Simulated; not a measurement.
**A series of single points on SrTiO$_{3}$**

System: SrTiO$_{3}$ (P4mm, 5 atoms in the cell).
Method: DFT PBE, scalar-relativistic, plane waves, PAW, PAW set soft_1, no spin polarisation.

The 9 runs differ only in the geometry, by a shift of atoms along one path in a fixed cell. The shift s is measured from run 5: Ti2 moves along the Cartesian direction (−1.00, 0.00, 0.00), and Sr1, O3, O4 and O5 with it in fixed proportion. The structure derives from an entry of the Crystallography Open Database.

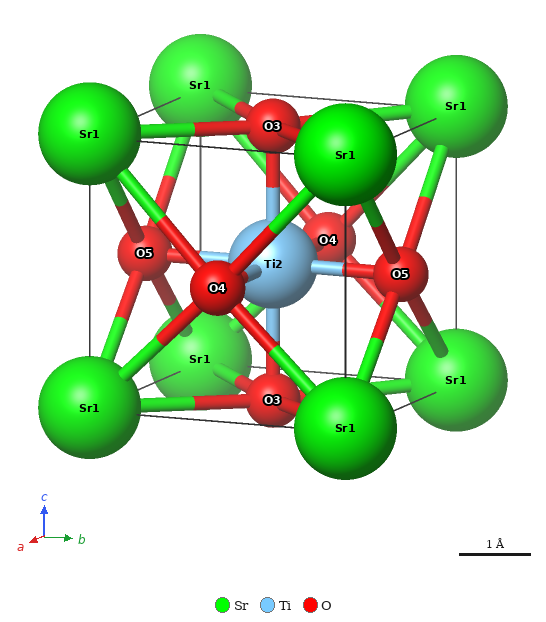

Figure 1. The structure of run 5 (ball-and-stick view of the cell of the calculation, set on other vectors, seen slightly off an axis; atoms are numbered from 1 in the order of the input). An atom can appear more than once, as a periodic image.

**Input of run 5**
```yaml
crystal:
  lattice:
    - [3.9364094381, 0.0, 0.0]
    - [0.0, 3.9364094381, 0.0]
    - [0.0, 0.0, 3.9364094381]
  atoms:
    - { symbol: Sr, position: [0.0126740684, 0.0, 0.0] }
    - { symbol: Ti, position: [0.4885942987, 0.5, 0.5] }
    - { symbol: O, position: [-0.0099596827, 0.5, 0.5] }
    - { symbol: O, position: [0.4873367023, 0.0, 0.5] }
    - { symbol: O, position: [0.4873367023, 0.5, 0.0] }
basis:
  ecutwfc: 520.0
kpoints:
  mp_grid: { grid: [8, 8, 8] }
hamiltonian:
  xc: pbe
  pseudopotentials: { kind: paw, paw: { folder: soft_1 } }
scf:
  occupations: { method: gaussian, width: 0.05 }
output:
  forces: true
  stress: true
  eigenvalues: true
```

Command:
```bash
dft run input.yaml --threads 2 --pin off --max-ram 4096MiB --backend cpu --events-out ev --progress --plain --runs-dir out
```

Run 6 differs from it as follows:
```diff
-    - { symbol: Sr, position: [0.0126740684, 0.0, 0.0] }
-    - { symbol: Ti, position: [0.4885942987, 0.5, 0.5] }
-    - { symbol: O, position: [-0.0099596827, 0.5, 0.5] }
-    - { symbol: O, position: [0.4873367023, 0.0, 0.5] }
-    - { symbol: O, position: [0.4873367023, 0.5, 0.0] }
+    - { symbol: Sr, position: [0.0246646113, 0.0, 0.0] }
+    - { symbol: Ti, position: [0.4739616745, 0.5, 0.5] }
+    - { symbol: O, position: [-0.0150418241, 0.5, 0.5] }
+    - { symbol: O, position: [0.478933603, 0.0, 0.5] }
+    - { symbol: O, position: [0.478933603, 0.5, 0.0] }
```

**Results, with one run withheld**

```tsv
run	shift s of Ti2 (Å)	free energy per atom, from the lowest run given (meV)	pressure (GPa)	gap on the mesh (eV)	force along the path (eV/Å)
1	−0.2880	57.38	5.00	1.95	2.748
2	−0.1728	13.13	1.41	1.87	1.179
3	−0.1152	3.20	0.47	1.86	0.559
4	−0.0576	0.00	0.08	1.85	0.004
5	0.0000	3.01	0.23	1.84	−0.527
6	0.0576	?	?	?	?
7	0.1152	28.18	2.17	1.84	−1.702
8	0.1728	51.84	3.97	1.85	−2.424
9	0.2304	84.54	6.35	1.85	−3.276
```

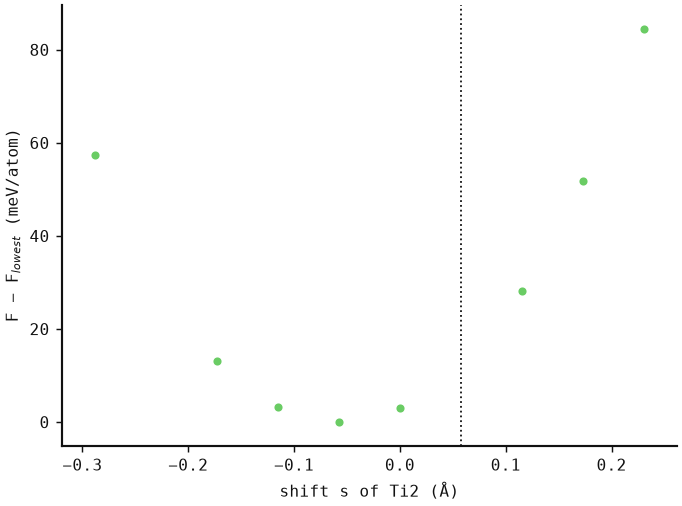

Figure 2. Free energy per atom of the runs given; the dotted line marks run 6.

What should run 6 give?

A cubic polynomial in the coordinate, fitted to the 8 runs given, misses them by at most 1.21 meV per atom. With x = s + 0.0144, it reads F = 0.69213 + 79.784 x + 1053 x² + 34.105 x³ (meV per atom). At run 6 it gives 11.91 meV per atom, and the run itself gives 12.23. The slope of the fit gives a force −dF/ds of −1.160 eV/Å along the path (summed over the atoms that move), and the printed forces give −1.081 eV/Å. The fit has its minimum at s = −0.0524 Å. The gap on the mesh lies between 1.84 eV (run 6) and 1.95 eV (run 1); run 6 has 1.84 eV. These are gaps of this functional on this mesh, which can miss the band edges; they aren't the measured gap.

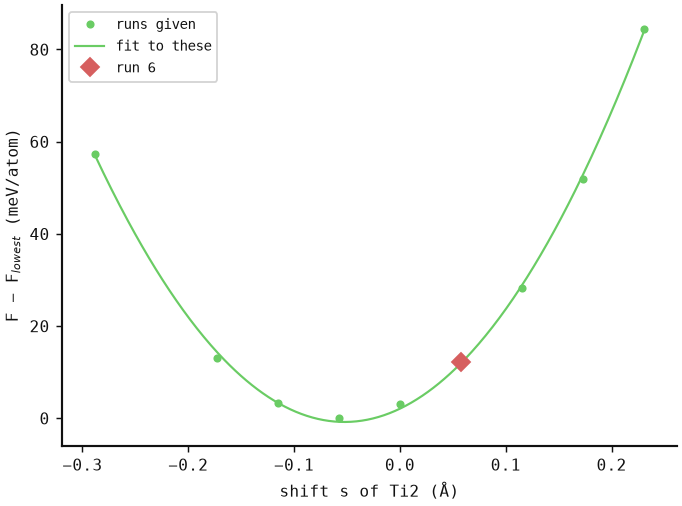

Figure 3. The fit and the withheld run.

**Output, shortened to warnings, some set-up lines, iterations and results (run 6)**
```
Basis set: ecut = 520 eV, 1647 PW (Γ), exchange–correlation on 60×60×60 points (8 copies of the dense FFT grid, shifted against one another)
Symmetry: 8 space group operations
k-points: 75 of 512 (time reversal used)
Initial density: superposition of atomic densities (chi_scale 0.1, normalization cell, long waves kept (reshape's long-wave potential 0.00 eV rms))
[...]
SCF iter   1: F=—  HF=-7754.647431 eV  |F-HF|=—  |Δ(HF+E_count)|=         —  Δρ=4.96e-2  dr2=1.51e0  ethr=3.10e-3  ⟨swp⟩=7.5  Hψ=9822  notcnv=0
SCF iter   2: F=—  HF=-7754.511976 eV  |F-HF|=—  |Δ(HF+E_count)|=   1.35e-1  Δρ=2.86e-2  dr2=5.79e-1  ethr=3.10e-3  ⟨swp⟩=2.2  Hψ=2787  notcnv=0  defer=75
SCF iter   3: F=—  HF=-7754.461152 eV  |F-HF|=—  |Δ(HF+E_count)|=   5.08e-2  Δρ=6.75e-3  dr2=1.44e-2  ethr=1.45e-3  ⟨swp⟩=2.4  Hψ=3571  notcnv=0  defer=75
SCF iter   4: F=—  HF=-7754.466422 eV  |F-HF|=—  |Δ(HF+E_count)|=   5.27e-3  Δρ=2.54e-3  dr2=2.67e-3  ethr=3.60e-5  ⟨swp⟩=2.2  Hψ=3273  notcnv=0  defer=75
SCF iter   5: F=—  HF=-7754.467685 eV  |F-HF|=—  |Δ(HF+E_count)|=   1.26e-3  Δρ=4.56e-4  dr2=1.26e-4  ethr=6.69e-6  ⟨swp⟩=2.7  Hψ=3368  notcnv=0  defer=75
SCF iter   6: F=—  HF=-7754.467843 eV  |F-HF|=—  |Δ(HF+E_count)|=   1.58e-4  Δρ=1.23e-4  dr2=1.18e-5  ethr=3.15e-7  ⟨swp⟩=2.0  Hψ=2963  notcnv=0  defer=75
SCF iter   7: F=—  HF=-7754.467902 eV  |F-HF|=—  |Δ(HF+E_count)|=   5.92e-5  Δρ=3.91e-5  dr2=1.01e-6  ethr=2.94e-8  ⟨swp⟩=2.0  Hψ=3286  notcnv=0  defer=75
SCF iter   8: F=-7754.467903 eV  HF=-7754.467903 eV  |F-HF|=1.93e-8  |Δ(HF+E_count)|=   2.48e-7  Δρ=1.10e-5  dr2=5.45e-8  ethr=2.50e-10  ⟨swp⟩=12.5  Hψ=10556  notcnv=0
SCF 1 converged in 8 iterations: F = -7754.467903 eV  dr2 = 5.45e-8
SCF converged after 8 iterations
Free energy (F): -7754.467903 eV
Harris-Foulkes:  -7754.467903 eV  (|F-HF|=1.93e-8)
Internal energy: -7754.467903 eV  (E = F + TS)
E sigma→0 (E₀):  -7754.467903 eV
Fermi energy:    10.522948 eV
--- Per-component energies (eV) ---
  E_band       = -219.659016
  E_kinetic    = 1019.868529
  E_local      = -2498.182753  (includes V_loc(G=0)·N_el)
  E_nonlocal   = 447.028123
  E_hartree    = 866.649729
  E_xc         = -509.879272
  E_vxc        = -579.977801  (∫ρ·V_xc dr)
  E_paw        = -4217.705966  (= ΣΔE_a)
  E_vpaw       = -341.692951  (= ΣTr[D̂ρ^β])
  E_aug_tail   = 0.000603  (compensation charges beyond the density's cutoff)
  E_ewald      = -2862.246896
  E_smearing   = -0.000000  (= −TS)
  E_closure    = -0.000000  (closes the sum)
  Σ components = -7754.467903   (vs F -7754.467903, Δ=0.00e0)
--- Forces (eV/Å), atoms counted from 1 ---
  atom   1  Sr    -0.63704574     0.00000000     0.00000000
  atom   2  Ti     0.46513000     0.00000000     0.00000000
  atom   3  O      0.02009746     0.00000000     0.00000000
  atom   4  O      0.07594227    -0.00000000     0.00000000
  atom   5  O      0.07594227    -0.00000000     0.00000000
  max |Σ_I F_I| component: 6.63e-5 eV/Å
--- Stress (GPa, compression-positive) ---
        0.957335       0.000000       0.000000
        0.000000       0.909906       0.000000
        0.000000       0.000000       0.909906
  P = ⅓ Tr σ = 0.9257 GPa (9.257 kbar)
```

Run times: 9 timed runs behind this (PBE single point; inputs of 5 atoms) took 14 to 16 s of wall time each (median 15 s), on 2 threads of Arm Neoverse N1. The hosts were shared with other jobs. The program was a development build.
